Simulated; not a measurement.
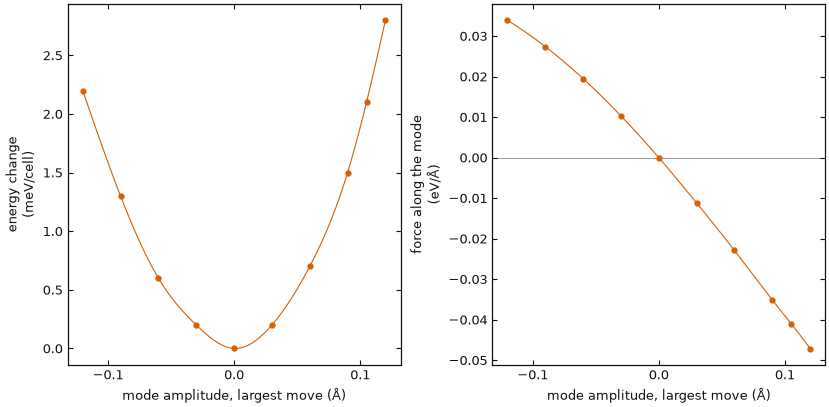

The figure shows the energy change and force along the mode against mode amplitude for BN, space group P6_3/mmc (No. 194).

The given structure:
```
CELL_PARAMETERS angstrom
2.50399 0.00000 0.00000
-1.25200 2.16852 0.00000
0.00000 0.00000 6.66120
ATOMIC_POSITIONS crystal
B 0.33333 0.66667 0.25000
B 0.66667 0.33333 0.75000
N 0.33333 0.66667 0.75000
N 0.66667 0.33333 0.25000
```

Displacement pattern for amplitude 1 (x, y, z for each atom, in the order of the cell):
```csv
atom,x,y,z
B1,0.71,0.71,0.00
B2,-0.71,-0.71,0.00
N3,-0.71,-0.71,0.00
N4,0.71,0.71,0.00
```

How it was computed, with an electronic-structure code: a normal mode of the cell frozen into a crystal at growing amplitude, by plane-wave density functional theory with PAW datasets, free energies less that of the undisturbed cell; scalar-relativistic. Level: LDA, no spin polarisation.

- wave cutoff: 420 eV
- k mesh: 12×12×4
- occupations: Gaussian
- smearing width: 0.05 eV
- k shift: (0, 0, 0) (mesh steps)
- start: as given

At which mode amplitude is the energy change least?

Answer. The lowest computed point is at mode amplitude 0.000 Å (0.0 meV/cell).

What does the force along the mode do across the range?

Answer. It falls from 0.0339 eV/Å at mode amplitude −0.120 Å to −0.0471 eV/Å at 0.120 Å, and changes sign near 0.000 Å.

What does the calculation give for the harmonic force constant k (E = k x²/2 near the start)?

Answer. 0.358 eV/Å².

What does the calculation give for the phonon wavenumber?

Answer. 44.4 cm⁻¹.

Note: reference crystal is not relaxed.

Cost: 10 of the runs behind this (LDA single point; inputs of 4 atoms) took 0.6 to 8.7 s of wall time each (median 6.5 s), on 2 threads of Intel Xeon 6975P-C (Granite Rapids) or Intel Xeon at 2.5 GHz (Skylake/Cascade Lake). Launch command: `dft run input.yaml --threads 2 --pin off --max-ram 5120MiB --backend cpu --events-out ev --progress --plain --runs-dir out`. The hosts were shared with other jobs. The program was a development build.
